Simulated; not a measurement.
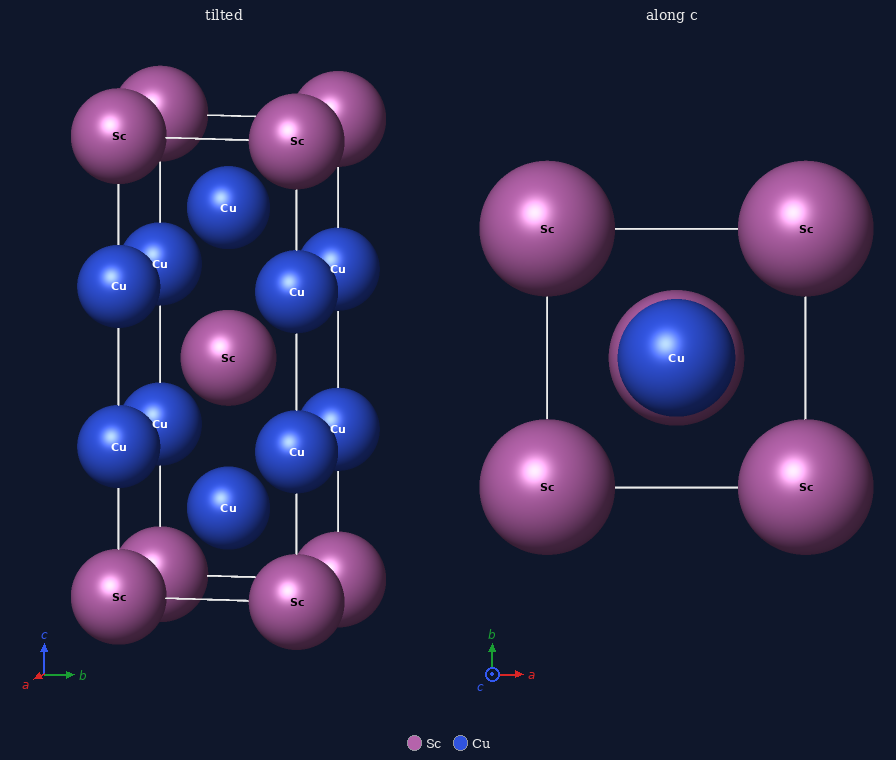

We look at a spheres-only model of the crystal slightly off an axis and along the c axis. The box is the conventional unit cell; atoms on or close to its faces, edges and corners are drawn wherever they repeat. Cell: a = 3.276 Å, b = 3.276 Å, c = 8.326 Å, α = 90.00°, β = 90.00°, γ = 90.00°.

What can be read from this drawing?

The material is ScCu$_{2}$. Space group: I4/mmm (No. 139). Lattice: body-centred tetragonal. Cell content 2 Sc, 4 Cu; Z = 2. The coordination shell of Sc holds ten Cu at about 2.7 Å. Cu is linked to five Sc and five Cu (about 2.7 Å to Sc, 2.6 to 2.9 Å to Cu).

Starting structure: a structure listed in the Materials Project. Earlier steps of the study may have refined or changed the cell and positions. It was set up as input for a calculation with the program.

The PBE+D3(BJ)+ATM single point behind this (3 atoms in its input) lasted 0.1 s of wall time on one thread (processor not recorded). The program was a development build.
